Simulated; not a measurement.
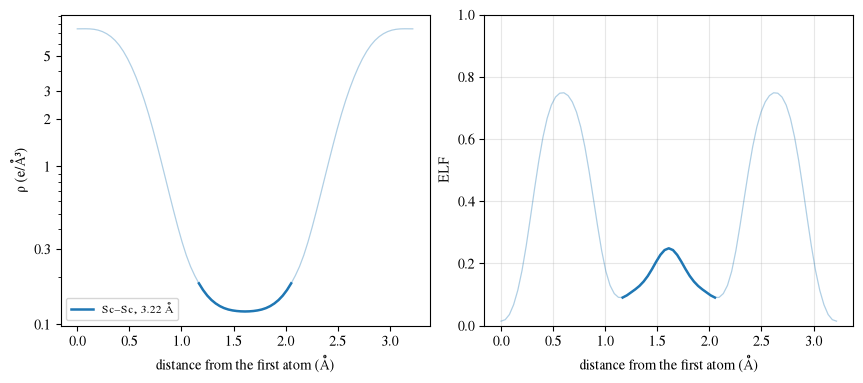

Figure 1: Sc. Valence pseudo-density and ELF along straight lines between neighbouring atoms. Thin, pale parts lie inside the atomic spheres.

Space group Fm-3m.

Method: Kohn-Sham DFT of a periodic cell, PBEsol, built-in PAW.

In a PAW calculation such maps are meaningful between the atoms, not at the nuclei.

The calculation's input:

```
crystal:
  lattice:
    - [0.0, 2.26, 2.26]
    - [2.26, 0.0, 2.26]
    - [2.26, 2.26, 0.0]
  atoms:
    - { symbol: Sc, position: [0.0, 0.0, 0.0] }
hamiltonian:
  xc: pbesol
  pseudopotentials: { kind: paw }
kpoints:
  mp_grid: { grid: [10, 10, 10] }
scf:
  occupations: { method: fermi_dirac, width: 0.05 }
output:
  forces: true
  stress: true
  eigenvalues: true
  write_density: true
  write_potential: true
  elf: true
  volumetric_format: npy
relax:
  f_tol: 0.01
  max_steps: 40
  cell: { stress_tol: 0.05 }
```

Launched as:

```sh
dft run input.yaml --threads 2 --pin off --max-ram 5632MiB --backend cpu --events-out ev --progress --plain --runs-dir out
```

Below, planes, directions and counts refer to the conventional cell (a = 4.55 Å, b = 4.55 Å, c = 4.55 Å, α = 90.00°, β = 90.00°, γ = 90.00°).

The fields are those of the run's last geometry, not of the input's.

**What can be read from the curves?**

Sc–Sc (3.22 Å): ρ is about 0.12 e/Å³ halfway; the ELF is about 0.25 at the midpoint: no shared electron pair shows on this line.

The PBEsol cell relaxation behind this took 2.2 s of wall time on 2 threads of Arm Neoverse V1, with a peak memory of 0.28 GiB. The host was shared, and the program was a development build.
